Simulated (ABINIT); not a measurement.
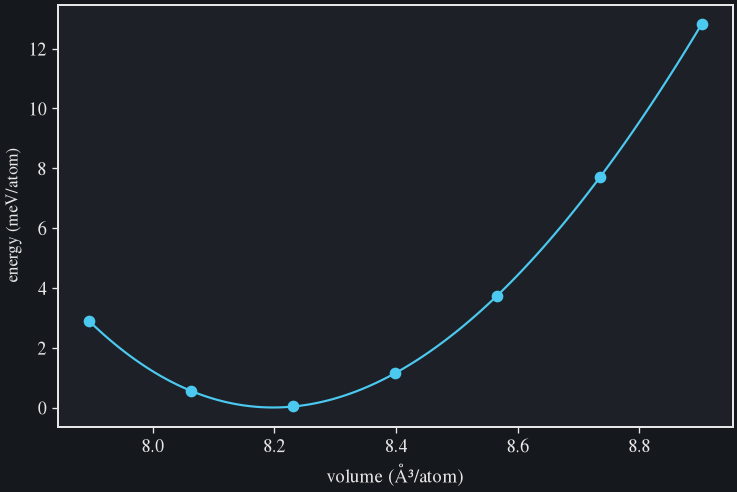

Figure. Energy against volume for Li₂O, space group Fm-3m (No. 225).

A third-order Birch–Murnaghan fit gives V0 = 8.20 Å³/atom, B0 = 78 GPa and B′ = 4.0. The energy is 2.91 meV/atom at volume 7.8949 Å³/atom and 12.82 meV/atom at 8.9027 Å³/atom; the lowest computed point is at volume 8.2308 Å³/atom (0.04 meV/atom), and no other minimum shows.

Method: plane-wave DFT, no spin polarisation; energies at scaled volumes of the given cell, shape and fractions fixed, counted from the fit's minimum, third-order Birch-Murnaghan fit (ABINIT 10.8.3). Level: revPBE with D4.

```
         setting                      value
          k mesh                   10×10×10
     occupations                Fermi–Dirac
  smearing width                    0.05 eV
      potentials           JTH PAW PBE v2.0
     wave cutoff                   625.9 eV
program settings  ecut fine grid 1224.51 eV
```

Cell as given: a = 3.291 Å, b = 3.291 Å, c = 3.291 Å, α = 60.00°, β = 60.00°, γ = 60.00°; 3 atoms.

Keep in mind: pressures at fixed basis lie under the slope of the energies.

Timing: the revPBE+D4 equation of state behind this (3 atoms in its input) needed 2.5 min on one thread of Arm Neoverse V1. The host was shared, so the time is rough.
